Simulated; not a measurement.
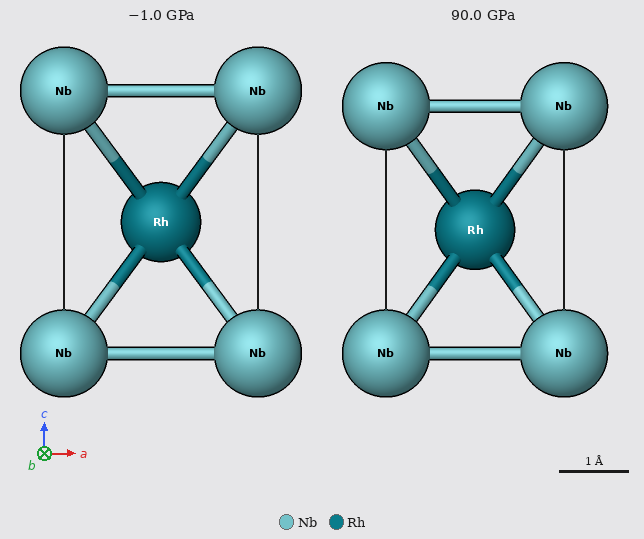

Crystalline NbRh (set up in P4/mmm), relaxed (cell and atoms) at several target pressures. The picture shows the first and the last member. A ball-and-stick model of the cell of the calculation, seen along the b axis.

Computed with an electronic-structure code: DFT PBEsol, scalar-relativistic, plane waves, PAW. Settings: plane-wave cutoff 420 eV; k-point mesh 14 × 14 × 12 at −1.0 to 25.0, 16 × 16 × 12 at 50.0 and 90.0 GPa; occupations gaussian; smearing width 0.1 eV; no spin polarisation; cell and atoms relaxed; force threshold 0.008 eV/Å.

```tsv
pressure (GPa)	volume (Å³/atom)	a (Å)	c (Å)
−1.0	15.391	2.832	3.838
0.0	15.326	2.827	3.834
1.0	?	?	?
4.0	15.081	2.811	3.818
12.0	14.652	2.781	3.788
25.0	14.066	2.740	3.747
50.0	13.193	2.676	3.684
90.0	12.201	2.599	3.612
```

Estimate the missing row from the others, and compare with the calculation.

Answer. Murnaghan's form V = V₀(1 + B′P/B₀)^(−1/B′), with V₀ = 15.326 Å³ from the row at zero pressure, fits the other rows with B₀ = 245 GPa and B′ = 3.90 (largest miss 0.004 Å³). At 1.0 GPa it gives 15.326 × (1 + 3.90 × 1.0/245)^(−1/3.90) = 15.264 Å³ per atom. The calculation gives 15.264 Å³/atom (a = 2.823 Å, c = 3.830 Å). The estimate is right to the digits shown. From the first member to the last: Nb–Nb 2.832 → 2.599 Å, Rh–Rh 2.832 → 2.599 Å, Nb–Rh 2.774 → 2.577 Å.

The whole series:

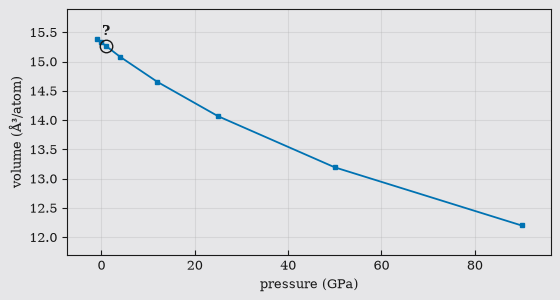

Time and hardware: 8 of the runs behind this (inputs of 2 atoms) needed 30 to 46 s of wall time each (median 36 s), on one thread of Arm Neoverse V1 (where recorded). For example: PBEsol cell relaxation, 46 s. Launch command of the longest: `dft run input.yaml --threads 1 --pin off --max-ram 3072MiB --backend cpu --events-out ev --progress --plain --runs-dir out`. Some hosts were shared, so the times are rough. The program was a development build.
